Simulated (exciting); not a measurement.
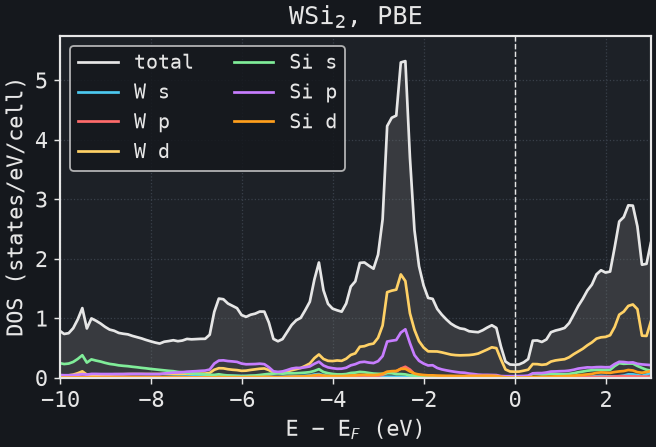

What does this figure show?

Density of states of WSi₂, space group I4/mmm (No. 139), 3 atoms in the primitive cell (a = 3.214 Å, c = 7.830 Å (tetragonal axes)). exciting sodium; PBE, all-electron LAPW+lo, shipped species files, valence relativity iora*, no spin polarisation, no spin-orbit coupling, 12×12×12 k mesh, Fermi-Dirac smearing of 0.05 eV. Energies are counted from the Fermi level. The partial curves are projected inside the muffin-tin spheres; the rest of the total lies in parts that aren't drawn and between the spheres.

It is a metal. The density of states at the Fermi level is about 0.24 per eV and cell (mean within 0.25 eV), or 0.08 per atom. By projected weight, the states within 0.3 eV of the Fermi level are W d (72 %) and Si p (19 %). The tallest peak in the window is at −2.4 eV.

Spin-orbit coupling is left out, which matters for W.

The PBE band structure behind this (3 atoms in its input) took 8.4 min on one thread of Arm Neoverse V2. Launch command: `OMP_NUM_THREADS=1 exciting_smp`. The host was shared with other jobs.
